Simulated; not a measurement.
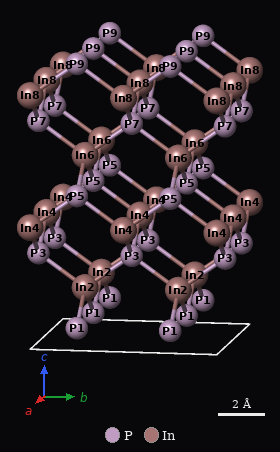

A slab of composition In₄P₅ (cut from the F-43m phase), before the relaxation. The picture is a ball-and-stick view of the 2 × 2 repeat of the cell, outlined in the plane, without the vacuum, seen slightly off an axis.

Case: (1 0 0) slab, atoms relaxed. The slab is the (1 0 0) face of InP.

Theory: DFT PBEsol, scalar-relativistic, plane waves, PAW.

Input
```yaml
crystal:
  lattice:
    - [4.1565024009, 0.0, 0.0]
    - [0.0, 4.1565024009, 0.0]
    - [0.0, 0.0, 26.7563641348]
  atoms:
    - { symbol: P, position: [0.0, 0.5, 0.2803071435] }
    - { symbol: In, position: [0.5, 0.5, 0.3352303576] }
    - { symbol: P, position: [0.5, 0.0, 0.3901535717] }
    - { symbol: In, position: [0.0, 0.0, 0.4450767859] }
    - { symbol: P, position: [0.0, 0.5, 0.5] }
    - { symbol: In, position: [0.5, 0.5, 0.5549232141] }
    - { symbol: P, position: [0.5, 0.0, 0.6098464283] }
    - { symbol: In, position: [0.0, 0.0, 0.6647696424] }
    - { symbol: P, position: [0.0, 0.5, 0.7196928565] }
basis:
  ecutwfc: 420
kpoints:
  mp_grid: { grid: [8, 8, 1] }
hamiltonian:
  xc: pbesol
scf:
  occupations: { method: gaussian, width: 0.05 }
output:
  forces: true
  eigenvalues: true
  write_density: true
  write_potential: true
  elf: true
  volumetric_format: npy
relax:
  adjacent_minimum: "off"
  f_tol: 0.02
  max_steps: 60
efield:
  axis: 3
  dipole_correction: true
  ramp_width: 0.04
```

Run as
```bash
dft run input.yaml --threads 1 --pin off --max-ram 2560MiB --backend cpu --events-out ev --progress --plain --runs-dir out
```

Q: What does the optimiser find from here?

A: The largest moves relative to the layer's centre, 0.029 Å, are those of In2 and In8. In2 goes along the normal (−c). By element the largest moves are In 0.029 Å, P 0.018 Å. The lattice vectors keep their values. Near-neighbour distances that change, for instance: In2–P3 2.545 → 2.573 Å, In8–P9 2.545 → 2.520 Å, In6–P7 2.545 → 2.530 Å, In4–P5 2.545 → 2.551 Å. Over 2 geometry steps the energy falls by 17.8 meV per cell of the calculation. Largest force component: 0.33 eV/Å at the start, 0.0049 eV/Å at the end.

Step by step:

```csv
step,"E − E(0), meV/atom","largest force component, eV/Å"
0,0.00,0.3323
1,-1.93,0.0335
2,-1.98,0.0049
```

Cost: the PBEsol relaxation behind this (9 atoms in its input) took 2.1 min on one thread of Intel Xeon Platinum 8488C (Sapphire Rapids), with a peak memory of 0.8 GiB. The host was shared with other jobs. The program was a development build.
